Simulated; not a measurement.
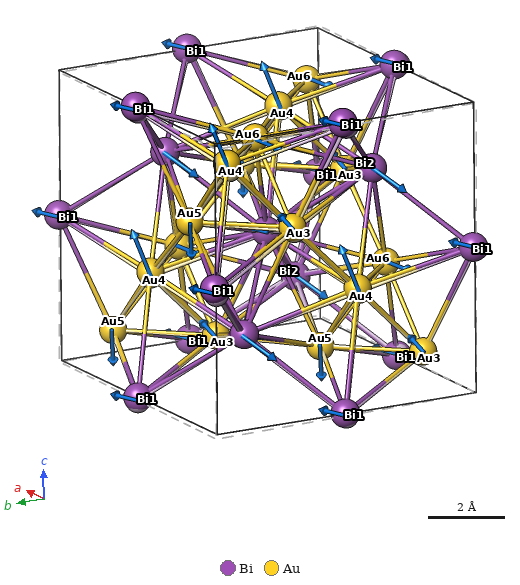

A crystal of BiAu₂ (built on the BiAu2-type type), drawn pale, and a changed version of it, drawn solid. The blue arrows show how the atoms are displaced (without the part that the change of the cell carries along), magnified 20 times. Besides, the cell is strained by +2.7 % along [2 −2 −3], −0.4 % roughly along [2 1 0], −1.5 % along [1 −2 2] (volume +0.7 %). Style: ball-and-stick. Shown: the conventional cell (4 times the calculation's cell), from a free direction. Lengths and directions refer to the drawn axes.

These are results of an electronic-structure code, DFT PBE, scalar-relativistic, plane waves, PAW, not measurements. Set-up: plane-wave cutoff 420 eV; k-point mesh 6 × 6 × 6; occupations gaussian; smearing width 0.05 eV; no spin polarisation.

How are the atoms displaced, and what does the calculation give?

Answer. Atoms are displaced by up to 0.07 Å (root mean square over those that move 0.06 Å) relative to the cell: Au4 0.07 Å roughly along [1 1 3], Bi2 0.06 Å along [−2 −1 −1]. No relaxation follows. It costs 11.4 meV per atom. The pressure goes from 0.0 to −0.2 GPa. The principal stresses (compression positive) are 0.6 GPa along [2 −1 3], 0.2 GPa along [2 3 0], −1.4 GPa along [3 −2 −3]. The largest forces, 0.47 eV/Å, act on Au3 and Au6; on Au6 it points roughly along [3 0 1]. The forces mostly point back along the displacements (cosine −0.76). Some distances before and after: Au–Au 2.858 → 2.755 to 2.999 Å, Au–Bi 3.352 → 3.238 to 3.461 Å, Bi–Bi 3.501 → 3.419 to 3.574 Å. The space group (tolerance 0.01 Å) goes from Fd-3m (No. 227) to P1 (No. 1).

Timing: of two timed runs behind this (PBE single point; inputs of 6 atoms), the shorter needed 1.6 s of wall time and the longer 17 s, on 4 threads of Arm Neoverse V2. Launch command: `dft run input.yaml --threads 4 --pin off --max-ram 7168MiB --backend cpu --events-out ev --progress --plain --runs-dir out`. The hosts were shared, and the program was a development build.
